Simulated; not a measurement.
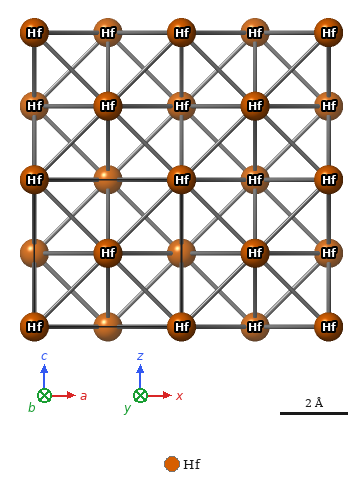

A scan of a crystal of Hf (Fm-3m): the cell is strained along z alone, with the atoms kept at their fractional coordinates. x, y and z are the Cartesian axes of the input. The picture shows the reference cell. The picture is a ball-and-stick view of the conventional cell (4 times the calculation's cell), repeated 2 × 1 × 2 with one cell outlined, seen along the b axis. Lengths and directions refer to the drawn axes.

Level of theory: DFT r2SCAN, scalar-relativistic, plane waves, PAW. Set-up: plane-wave cutoff 500 eV; k-point mesh 18 × 18 × 18; occupations gaussian; smearing width 0.15 eV; no spin polarisation. Energies (free energies at the smearing named) are counted from the cell as listed in its source, which wasn't relaxed.

Input file:
```yaml
crystal:
  lattice:
    - [0.0, 2.22, 2.22]
    - [2.22, 0.0, 2.22]
    - [2.22, 2.22, 0.0]
  atoms:
    - { symbol: Hf, position: [0.0, 0.0, 0.0] }
basis:
  ecutwfc: 500
kpoints:
  mp_grid: { grid: [18, 18, 18] }
hamiltonian:
  xc: r2scan
scf:
  occupations: { method: gaussian, width: 0.15 }
output:
  forces: true
  stress: true
  eigenvalues: true
```

Launched with:
```bash
dft run input.yaml --threads 1 --pin off --max-ram 2560MiB --backend cpu --events-out ev --progress --plain --runs-dir out
```

What energies does the calculation give (the strain: −0.0600, −0.0450, −0.0300, −0.0150, 0.0000, 0.0150, 0.0300, 0.0450, 0.0525, 0.0600)?

```csv
strain,E − E(ref) (meV/atom)
−0.0600,60.8
−0.0450,38.2
−0.0300,20.6
−0.0150,7.9
0.0000,0.0
0.0150,−3.3
0.0300,−2.2
0.0450,3.0
0.0525,7.1
0.0600,12.2
```

The lowest computed point lies at the strain 0.015 (−3.3 meV/atom). The end points stand at 60.8 meV/atom (−0.06) and 12.2 meV/atom (0.06). The unrelaxed reference is under a pressure of 2.7 GPa, which tilts the curve. The distortion takes the space group from Fm-3m to I4/mmm. At the strain −0.06 the cell of the drawing goes c 4.440 → 4.174 Å.

Time and hardware: 10 of the runs behind this (r2SCAN single point) needed 9.1 to 29 s of wall time each (median 22 s), on one thread of Arm Neoverse V1. The hosts were shared, and the program was a development build.
